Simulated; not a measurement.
```xyz
30
Lattice="5.6957 0.0000 0.0000 -2.8478 4.9326 0.0000 0.0000 0.0000 15.2603" Properties=species:S:1:pos:R:3 pbc="T T T"
In    2.8479    1.6442    2.9115
In    0.0000    3.2884    7.9982
In    0.0000    0.0000   13.0849
In    0.0000    3.2884    4.7186
In    0.0000    0.0000    9.8055
In    2.8479    1.6442   14.8922
In    0.0000    0.0000    2.1754
In    2.8479    1.6442    7.2621
In    0.0000    3.2884   12.3488
In    0.0000    3.2884    0.3681
In    0.0000    0.0000    5.4548
In    2.8479    1.6442   10.5417
O     4.5329    1.6442    1.2716
O     1.6850    3.2884    6.3585
O     1.6850    0.0000   11.4452
O     2.0054    3.1035    1.2716
O    -0.8425    4.7477    6.3585
O    -0.8425    1.4593   11.4452
O     2.0054    0.1849    1.2716
O    -0.8425    1.8292    6.3585
O     2.0053    3.4734   11.4452
O     4.0107    0.0000    3.8151
O     1.1629    1.6442    8.9018
O    -1.6850    3.2884   13.9887
O    -2.0053    3.4734    3.8151
O     3.6904    0.1849    8.9018
O     0.8425    1.8292   13.9887
O     0.8425    1.4593    3.8151
O     3.6904    3.1035    8.9018
O     0.8425    4.7477   13.9887
```

Space group R-3c; computed pressure about −15 GPa in this cell.

Theory: DFT PBEsol, scalar-relativistic, plane waves, PAW.

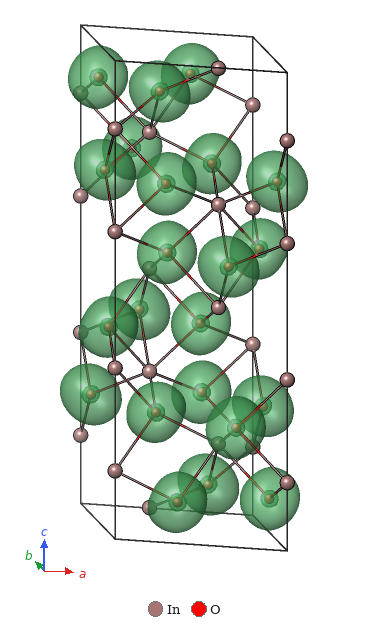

In2O3. Isosurface of the electron localisation function at 0.6 (green), seen slightly off an axis. Only the valence region is drawn (cores and ρ < 0.01 e/Å³ removed). Sticks mark near contacts.

Core electrons are frozen (PAW), and the valence fields are smoothed inside the atomic spheres.

> Describe the localisation domains.

At this value the surface marks out 18 regions wrapped around O (the valence shell of each), counted in one cell of 30 atoms. Regions shared between cells count once. Along the contacts the grid gives the following. In–O (2.21 Å): the ELF peaks at about 0.80 in the valence shell of O, 0.6 Å from its nucleus, and is about 0.15 at the midpoint (no localised pair shows between them). In–O (2.35 Å): the ELF peaks at about 0.85 in the valence shell of O, 0.6 Å from its nucleus, and drops to about 0.15 between the two atoms; no shared electron pair shows on this line.

> Metal or insulator at this level of theory?

It is gapped, with a Kohn–Sham gap of 0.39 eV at the computed k-points (the band edges may lie off the mesh, which would make the gap smaller).

Cost: the PBEsol single point behind this (10 atoms in its input) needed 8.1 s on 2 threads of Intel Xeon Platinum 8375C (Ice Lake), with a peak memory of 0.68 GiB. The command was `dft run input.yaml --threads 2 --pin off --max-ram 4096MiB --backend cpu --events-out ev --progress --plain --runs-dir out`. The host was shared, and the program was a development build.
